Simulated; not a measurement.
```
CELL_PARAMETERS angstrom
3.49764 0.00000 0.00000
-1.74882 3.02905 0.00000
0.00000 0.00000 5.54274
ATOMIC_POSITIONS crystal
Se 0.33333 0.66667 0.26118
Se 0.66667 0.33333 0.73882
Cr 0.00000 0.00000 0.00000
```

Space group P-3m1; a structure from a database of computed crystals, not necessarily the ambient phase; spin-polarised.

The calculation used Kohn-Sham DFT of a periodic cell, BLYP with D4, built-in PAW.

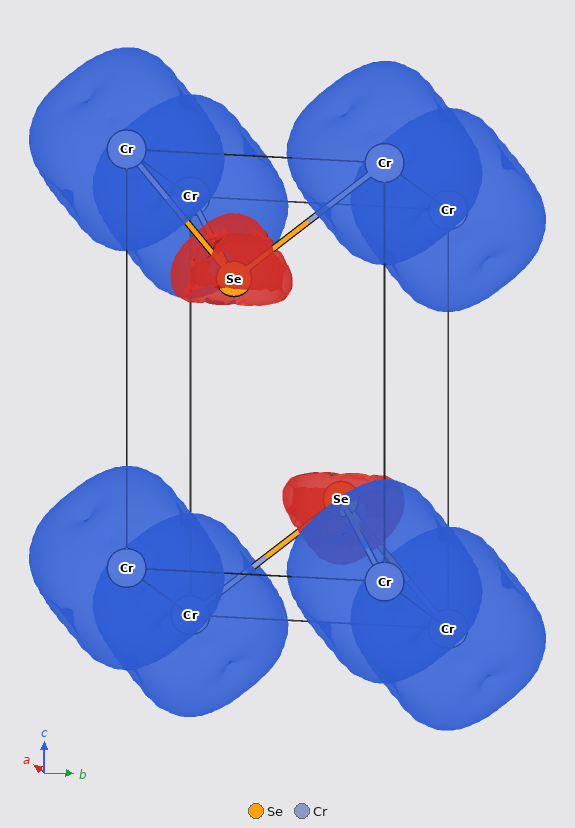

CrSe2. Isosurfaces of the spin density at +0.04 (blue) and −0.04 e/Å³ (red), seen at an oblique angle. Sticks mark near contacts.

The density is the valence pseudo-density of a PAW calculation; it isn't the true density close to the nuclei.

### Where is the spin, and how is it ordered?

The spin density sits on Cr: +2.4 μB in one cell of 3 atoms, with smaller moments on other sites: Se (up to −0.15 μB): parallel moments, as they must be, since the calculation's own cell holds one magnetic site. The cell of the calculation (3 atoms) carries 2.2 μB of net spin moment.

Time and hardware: the BLYP+D4 cell relaxation behind this (3 atoms in its input) took 13 s of wall time on 2 threads of AMD EPYC 9R45 (Zen 5), with a peak memory of 0.55 GiB. The host was shared, so the time is rough. The program was a development build.
